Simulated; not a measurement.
Ga2Cu: several calculations on one system

### Relaxation

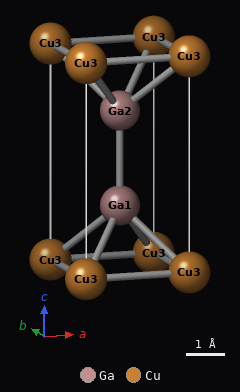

Starting structure of solid Ga₂Cu (set up in P4/mmm). Style: ball-and-stick. Shown: the cell of the calculation, slightly off an axis.

Case: volume × 1.10, shape and atoms relaxed.

The calculation used DFT r2SCAN, scalar-relativistic, plane waves, PAW.

Input
```yaml
crystal:
  lattice:
    - [2.9198126464, 0.0, 0.0]
    - [0.0, 2.9198126464, 0.0]
    - [0.0, 0.0, 5.8847778003]
  atoms:
    - { symbol: Ga, position: [0.5, 0.5, 0.2804096331] }
    - { symbol: Ga, position: [0.5, 0.5, 0.7195903669] }
    - { symbol: Cu, position: [0.0, 0.0, 0.0] }
basis:
  ecutwfc: 500
kpoints:
  mp_grid: { grid: [16, 16, 8] }
hamiltonian:
  xc: r2scan
scf:
  occupations: { method: gaussian, width: 0.1 }
output:
  forces: true
  stress: true
  eigenvalues: true
relax:
  adjacent_minimum: "off"
  f_tol: 0.01
  max_steps: 30
  cell: { stress_tol: 0.1, fix: [volume] }
```

Command:
```bash
dft run input.yaml --threads 1 --pin off --max-ram 2560MiB --backend cpu --events-out ev --progress --plain --runs-dir out
```

Q: What does the optimiser find from here?

A: The largest moves relative to the cell, 0.011 Å, are those of Ga1 and Ga2. Ga2 goes along +c. Cu stays in place. The drawn cell changes at constant volume: a = b 2.920 → 2.927 Å (+0.2 %), c 5.885 → 5.858 Å (−0.5 %). Near-neighbour distances that change, for instance: Ga1–Ga2 2.584 → 2.594 Å, Ga1–Cu3 2.643 → 2.635 Å, Cu3–Cu3 2.920 → 2.927 Å. The space group stays P4/mmm (No. 123). The energy falls by 0.3 meV per atom in 2 accepted moves (3 points after the start). The largest force component goes from 0.078 to 0.00049 eV/Å. The pressure goes from −7.08 to −6.90 GPa. The SCF was repeated once at an unchanged geometry on a basis and grid sized afresh for the cell, which shifted the energy by less than 0.05 meV per atom at most. Cost: 2.2 min on 1 thread of Intel(R) Xeon(R) Platinum 8259CL CPU @ 2.50GHz (Skylake/Cascade Lake), on a shared host, peak memory 0.77 GiB.

### Relaxation

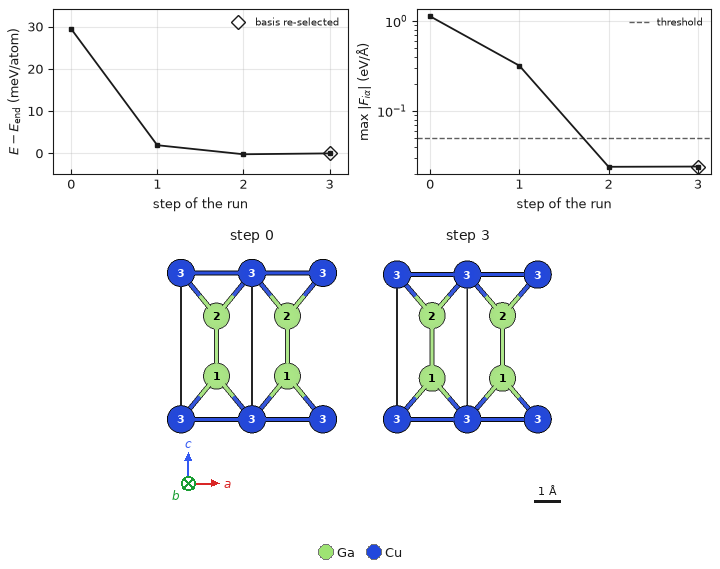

First and last geometry of a relaxation of crystalline Ga$_{2}$Cu (set up in P4/mmm) (coarse preliminary run), with the history of the run. Style: ball-and-stick. Shown: the cell of the calculation, repeated 2 × 1 × 1 with one cell outlined, along the b axis.

Level of theory: DFT r2SCAN, scalar-relativistic, plane waves, PAW.

Input file:
```yaml
crystal:
  lattice:
    - [2.83, 0.0, 0.0]
    - [0.0, 2.83, 0.0]
    - [0.0, 0.0, 5.839]
  atoms:
    - { symbol: Ga, position: [0.5, 0.5, 0.295] }
    - { symbol: Ga, position: [0.5, 0.5, 0.705] }
    - { symbol: Cu, position: [0.0, 0.0, 0.0] }
basis:
  ecutwfc: 500
kpoints:
  mp_grid: { grid: [8, 8, 4] }
hamiltonian:
  xc: r2scan
scf:
  occupations: { method: gaussian, width: 0.1 }
output:
  forces: true
  stress: true
  eigenvalues: true
relax:
  adjacent_minimum: "off"
  f_tol: 0.05
  max_steps: 80
  cell: { stress_tol: 0.5 }
```

Run as
```bash
dft run input.yaml --threads 1 --pin off --max-ram 2560MiB --backend cpu --events-out ev --progress --plain --runs-dir out
```

**What do the curves and the structures tell?**

It converged. The largest moves relative to the cell, 0.066 Å, are those of Ga1 and Ga2. Ga2 goes along +c. Cu stays in place. The volume changes by −3.0 %, with a = b 2.830 → 2.804 Å (−0.9 %), c 5.839 → 5.772 Å (−1.2 %). Among the contacts that change: Ga1–Ga2 2.394 → 2.498 Å, Ga1–Cu3 2.640 → 2.571 Å, Cu3–Cu3 2.830 → 2.804 Å. Among the angles between lasting bonds that change: Cu3–Ga1–Cu3 98.6° → 100.9°. The space group stays P4/mmm (No. 123). After 2 accepted moves (3 points after the start) the energy has fallen by 29.5 meV per atom. The largest force component goes from 1.1 to 0.024 eV/Å. The pressure goes from −2.95 to 0.23 GPa. The SCF was repeated once at an unchanged geometry on a basis and grid sized afresh for the cell, which shifted the energy by 0.2 meV per atom at most.

### A change

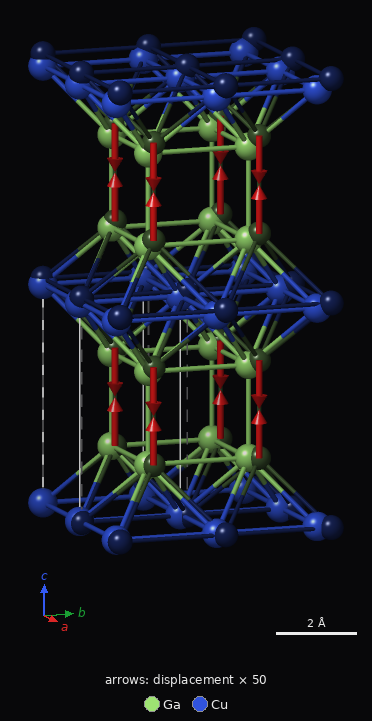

Solid Ga2Cu (set up in P4/mmm), drawn pale, and a changed version of it, drawn solid. The red arrows show how the atoms are displaced (without the part that the change of the cell carries along), magnified 50 times. A ball-and-stick model of the cell of the calculation, repeated 2 × 2 × 2 with one cell outlined, seen slightly off an axis.

Theory: DFT r2SCAN, scalar-relativistic, plane waves, PAW. Set-up: plane-wave cutoff 500 eV; k-point mesh 16 × 16 × 8; occupations gaussian; smearing width 0.1 eV; no spin polarisation.

Question: What was done to the structure, and with what result?

Answer: The volume is changed by −12.0 %. The cell's shape and the atoms are relaxed at that volume. The drawn cell changes as follows: a = b 2.820 → 2.683 Å (−4.9 %), c 5.734 → 5.577 Å (−2.7 %); the volume changes by −12.0 %. The largest moves relative to the cell, 0.025 Å, are those of Ga atoms. Cu stays in place. Near-neighbour distances before and after: Ga–Ga 2.820 → 2.683 Å, Cu–Cu 2.820 → 2.683 Å, Ga–Ga 2.491 → 2.373 Å, Cu–Ga 2.570 → 2.483 Å. The space group stays P4/mmm (No. 123). It costs 80.7 meV per atom. Pressure: 0.0 GPa before, 16.2 GPa after.
